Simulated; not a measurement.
## InP: a failed or faulty run and its cure

System: InP (2 atoms in the cell).
Method of run A: DFT, PBE, all-electron LAPW, scalar-relativistic.

The structure derives from an entry of the Crystallography Open Database. Text and figures count atoms from 1; the logs count them from 0 in places.

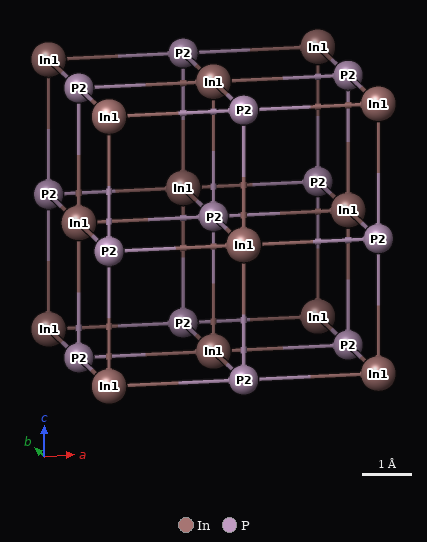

Figure 1. The structure (ball-and-stick view of the cell 4 times as large as that of the calculation, set on its symmetry axes, seen slightly off an axis; atoms are numbered from 1 in the order of the input). An atom can appear more than once, as a periodic image.

### The input, run A
```yaml
crystal:
  lattice:
    - [0.0, 2.855, 2.855]
    - [2.855, 0.0, 2.855]
    - [2.855, 2.855, 0.0]
  atoms:
    - { symbol: In, position: [0.0, 0.0, 0.0] }
    - { symbol: P, position: [0.5, 0.5, 0.5] }
kpoints:
  mp_grid: { grid: [11, 11, 11] }
scf:
  occupations: { method: fermi_dirac, width: 0.03 }
hamiltonian:
  xc: pbe
  pseudopotentials:
    kind: all_electron
    lapw: { basis_error: 0.00025, muffin_tin_radii: { In: 1.599, P: 1.599 } }
output:
  forces: true
  stress: true
  eigenvalues: true
```

Launched with:
```bash
dft run input.yaml --threads 1 --pin off --max-ram 2048MiB --backend cpu --events-out ev --progress --plain --runs-dir out
```

Hardware: 1 thread of Arm Neoverse V2, 24 GiB of memory available, shared host.

### Output (run A)
```
Error: `kind: all_electron` solves this crystal on LAPW (the input types lapw, or this build lists no dataset of some species for it), and no LAPW basis is found for it: the given muffin-tin radii of P and In, or the smallest supported ones, add up to 3.198 Å, and 2.855 Å are free between these atoms; give smaller radii, or leave one out; where each species has a listed dataset, leave lapw and dirac_shells out and run without spin–orbit coupling, or set another kind (and leave the keys of all_electron out)
```

### What should be changed in this input?

The program refused the input: “`kind: all_electron` solves this crystal on LAPW (the input types lapw, or this build lists no dataset of some species for it), and no LAPW basis is found for it: the given muffin-tin radii of P and In, or the smallest supported ones, add up to 3.198 Å, and 2.855 Å are free between these atoms; give smaller radii, or leave one out …”

A run of the same system that converges differs from this input as follows (lines with − go, lines with + come):
```diff
-    lapw: { basis_error: 0.00025, muffin_tin_radii: { In: 1.599, P: 1.599 } }
+    lapw: { basis_error: 0.00025, muffin_tin_radii: { In: 0.856, P: 0.856 } }
```

### Output, shortened to warnings, some set-up lines, iterations and results (run B)
```
Basis set: ecut = 854.6743093176988 eV, 2685 PW (Γ), exchange–correlation at level 2
Symmetry: 48 space group operations
k-points: 56 of 1331
Initial density: superposition of atomic densities (chi_scale 0.1, normalization cell, long waves kept (reshape's long-wave potential 0.00 eV rms))
[...]
SCF iter   1: F=—  HF=-169355.164557 eV  |F-HF|=—  |Δ(HF+E_count)|=         —  Δρ=3.14e-2  dr2=1.03e0  ethr=1.98e-3  ⟨swp⟩=2.0  Hψ=11266  notcnv=0
SCF iter   2: F=—  HF=-169354.872698 eV  |F-HF|=—  |Δ(HF+E_count)|=   2.92e-1  Δρ=6.27e-3  dr2=3.52e-2  ethr=6.76e-5  ⟨swp⟩=2.0  Hψ=9388  notcnv=0
SCF iter   3: F=—  HF=-169354.871554 eV  |F-HF|=—  |Δ(HF+E_count)|=   1.14e-3  Δρ=2.03e-3  dr2=1.24e-3  ethr=6.76e-5  ⟨swp⟩=3.0  Hψ=5490  notcnv=0
SCF iter   4: F=—  HF=-169354.872959 eV  |F-HF|=—  |Δ(HF+E_count)|=   1.41e-3  Δρ=6.42e-4  dr2=2.60e-4  ethr=2.39e-6  ⟨swp⟩=3.0  Hψ=5257  notcnv=0
SCF iter   5: F=—  HF=-169354.872874 eV  |F-HF|=—  |Δ(HF+E_count)|=   8.50e-5  Δρ=2.99e-4  dr2=5.84e-5  ethr=5.01e-7  ⟨swp⟩=2.3  Hψ=4905  notcnv=0
SCF iter   6: F=—  HF=-169354.872900 eV  |F-HF|=—  |Δ(HF+E_count)|=   2.63e-5  Δρ=1.11e-4  dr2=8.82e-6  ethr=1.12e-7  ⟨swp⟩=2.8  Hψ=4975  notcnv=0
SCF iter   7: F=—  HF=-169354.872907 eV  |F-HF|=—  |Δ(HF+E_count)|=   6.45e-6  Δρ=3.23e-5  dr2=5.09e-7  ethr=1.70e-8  ⟨swp⟩=3.0  Hψ=5118  notcnv=0
SCF iter   8: F=-169354.872907 eV  HF=-169354.872907 eV  |F-HF|=2.08e-8  |Δ(HF+E_count)|=   7.07e-7  Δρ=6.85e-6  dr2=2.49e-8  ethr=9.79e-10  ⟨swp⟩=3.0  Hψ=5118  notcnv=0
SCF 1 converged in 8 iterations: F = -169354.872907 eV  dr2 = 2.49e-8
SCF converged after 8 iterations
Free energy (F): -169354.872907 eV
Harris-Foulkes:  -169354.872907 eV  (|F-HF|=2.08e-8)
Internal energy: -169354.870351 eV  (E = F + TS)
E sigma→0 (E₀):  -169354.871629 eV
Entropy (-TS):   -0.002556 eV (-1.278 meV/atom)
Fermi energy:    10.180831 eV
--- Per-component energies (eV) ---
  E_band       = -11071.561309
  E_kinetic    = 177323.698479
  E_xc         = -4983.239691
  E_electrostatic = -341695.329140  (all electrons and nuclei)
  E_smearing   = -0.002556  (= −TS)
  E_closure    = 0.000000  (closes the sum)
  E_atoms      = -169347.050426  (free atoms, spherical and without spin; not in F)
  Σ components = -169354.872907   (vs F -169354.872907, Δ=0.00e0)
  Basis errors (estimates in eV, not in F): energy 6.5e-5 per atom: plane waves 6.2e-5 (4.1e-5 summed), levels above the bands 1.6e-117, relativity 1.3e-7, radial functions 3.4e-6, core shells 2.7e-12; eigenvalues (radial functions only) 2.5e-5; not estimated: angular momenta, meshes, grids; target …
--- Forces (eV/Å), atoms counted from 1 ---
  atom   1  In    -0.00000000     0.00000000     0.00000000
  atom   2  P      0.00000000    -0.00000000     0.00000000
  max |Σ_I F_I| component: 8.68e-30 eV/Å
--- Stress (GPa, compression-positive) ---
       -5.364172      -0.000000      -0.000000
       -0.000000      -5.364172       0.000000
       -0.000000       0.000000      -5.364172
  P = ⅓ Tr σ = -5.3642 GPa (-53.642 kbar)
```

### The two runs side by side

| quantity | run A | run B |
| --- | --- | --- |
| outcome | refused | converged |
| free energy per atom (eV) | – | −84677.4365 |
| pressure (GPa) | – | −5.36 |
| volume per atom (Å³) | – | 23.27 |
| largest force (eV/Å) | – | 0.000 |
| SCF iterations | – | 8 |
| irreducible k-points | – | 56 |
| plane waves at Γ | – | 2685 |

Notes on run B: The cell is under a tension of 5.4 GPa at this level, so it is not at its volume of zero pressure.
